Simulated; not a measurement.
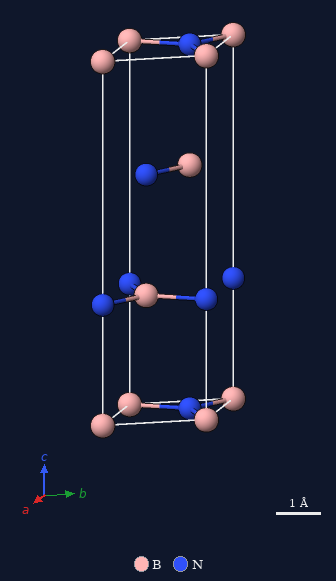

Phonons of crystalline BN relaxed at 9 GPa, space group R3m (No. 160), at the zone centre. The picture is a ball-and-stick view of the conventional cell (3 times the calculation's cell), seen slightly off an axis. Lengths and directions refer to the drawn axes.

These are results of an electronic-structure code, DFT PBE+D3(BJ), scalar-relativistic, plane waves, PAW, not measurements. Set-up: plane-wave cutoff 420 eV; k-point mesh 12 × 12 × 12; occupations fixed; target pressure 9 GPa; no spin polarisation.

Frequencies are those without the non-analytic (LO–TO) term.

**List the optical modes.**

The calculation's cell holds 2 atoms, so there are 3 optical modes, in 2 levels. The optical modes span A₁ + E. No level is unstable.

```json
{"level": "1", "symmetry": "A₁", "frequency (cm⁻¹)": "701", "activity": "infrared- and Raman-active"}
{"level": "2", "symmetry": "E", "frequency (cm⁻¹)": "1395", "activity": "infrared- and Raman-active"}
```

The modes drawn as arrows (one member of each degenerate set):

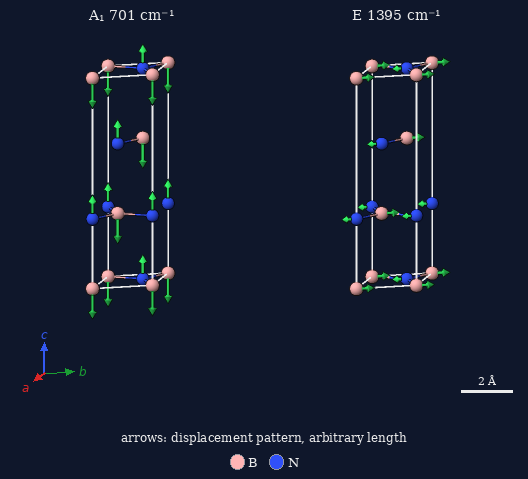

The PBE+D3(BJ) phonon run behind this needed 1.9 min on one thread of Intel Xeon at 2.5 GHz (Skylake/Cascade Lake), with a peak memory of 0.66 GiB. Launch command: `dft run input.yaml --threads 1 --pin off --max-ram 3072MiB --backend cpu --events-out ev --progress --plain --runs-dir out`. The host was shared, and the program was a development build.
